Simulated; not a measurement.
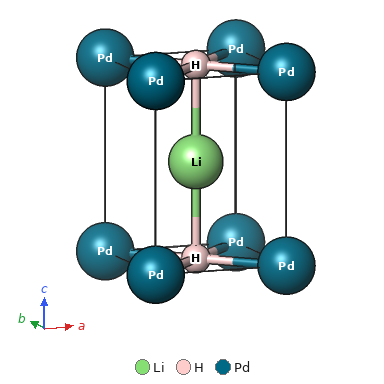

The crystal in a ball-and-stick representation, seen slightly off an axis. The conventional unit cell is outlined; an atom on or near a face, edge or corner is repeated at each equivalent position.

Pairs joined by sticks: H–Li up to 2.17 Å, H–Pd up to 2.31 Å (cut-off distances).

Which compound is drawn?

LiHPd. The cell holds 1 Li, 1 H, 1 Pd, counting shared atoms by their share.

Give the crystal system and centring.

Primitive tetragonal.

Which of the 230 space groups is it?

P4/mmm (No. 123), with Li on 1d, H on 1c and Pd on 1a.

What does the coordination shell of Li look like?

Each Li has two H in a linear arrangement. Some metal-metal contacts may not be counted.

Describe the bonded network.

The bonds build a three-dimensional framework.

The initial geometry was a structure listed in the Materials Project. Earlier steps of the study may have refined or changed the cell and positions. It was run through an electronic-structure code as a DFT input.

At this level of theory the cell isn't at rest (stretched, at -5 GPa), so its distances can differ from those at equilibrium, the more so the softer the solid.

Cost: the run behind this (3 atoms in its input) took 43 s (wall time) on one thread (processor not recorded). The program was a development build.
